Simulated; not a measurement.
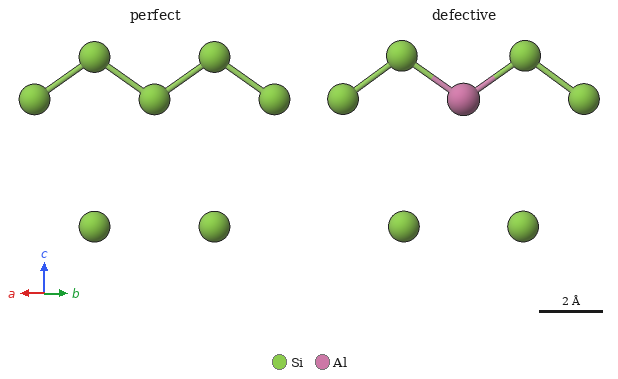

Left: perfect Si. Right: the same region with one point defect, after relaxing the atoms in a supercell of 32 sites. Style: ball-and-stick. Shown: the atoms within 4.6 Å of one point, in a slice 3.4 Å thick across the line of sight, along [110].

The calculation used DFT PBEsol, scalar-relativistic, plane waves, PAW. (plane-wave cutoff 420 eV; k-point mesh 3 × 3 × 3; occupations gaussian; smearing width 0.02 eV; no spin polarisation) The cell is small and the k-mesh coarse, so the numbers are rough. A uniform background neutralises the charged cell. The axes drawn are those of the host's conventional cell.

Question: What kind of defect was made?

Answer: A silicon atom is replaced by aluminium.

The charge state of the cell is +1.

Question: What does the relaxation do around it?

Answer: In the host the Si atom has 4 Si at 2.35 Å; the Al atom ends with 4 Si at 2.42 Å. Of the host's atoms, a silicon atom moves furthest from its site, by 0.06 Å.

Wall times with 32 atoms in the input, where recorded: PBEsol single point, 5.3 s on 4 threads of Arm Neoverse V2; PBEsol relaxation, 20 s on 4 threads of Arm Neoverse V1. Each time covers all that its run computed. The machines were shared, so the times are rough. The program was a development build.
